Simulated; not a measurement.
Given this structure:

```
CELL_PARAMETERS angstrom
3.05857 0.00000 0.00000
0.00000 5.09761 0.00000
0.00000 0.00000 4.56777
ATOMIC_POSITIONS crystal
Ti 0.50000 0.17340 0.75000
Ti 0.50000 0.82660 0.25000
Ti 0.00000 0.67340 0.75000
Ti 0.00000 0.32660 0.25000
```

Before looking at a picture, describe the arrangement of atoms.

Answer. The element is titanium. Space group Cmcm (No. 63), lattice base-centred orthorhombic. The cell holds four atoms. Each Ti atom is coordinated by twelve Ti in a distorted anticuboctahedral arrangement at 2.86 to 3.06 Å. The bonds build a three-dimensional framework.

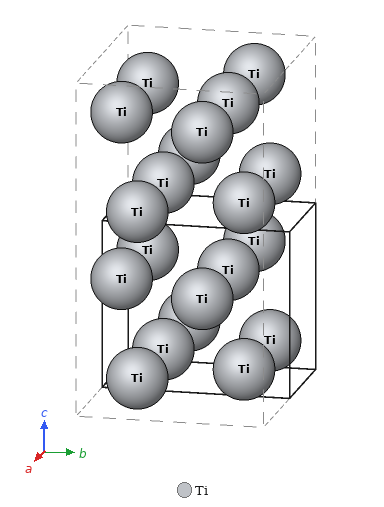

Drawn in the spheres-only manner and seen slightly off an axis. The picture spans 2×1×2 cells, one conventional unit cell being drawn with solid lines.

The cell started as a structure based on an entry of the Crystallography Open Database. The cell was then strained or its atoms displaced on purpose. The program was used for an electronic-structure calculation on it.

Cost: the PBE single point behind this (10 atoms in its input) needed 13 s (wall time) on 8 threads of Intel Xeon Platinum 8259CL (Skylake/Cascade Lake), with a peak memory of 1.4 GiB. The host was shared, so the time is rough. The program was a development build.
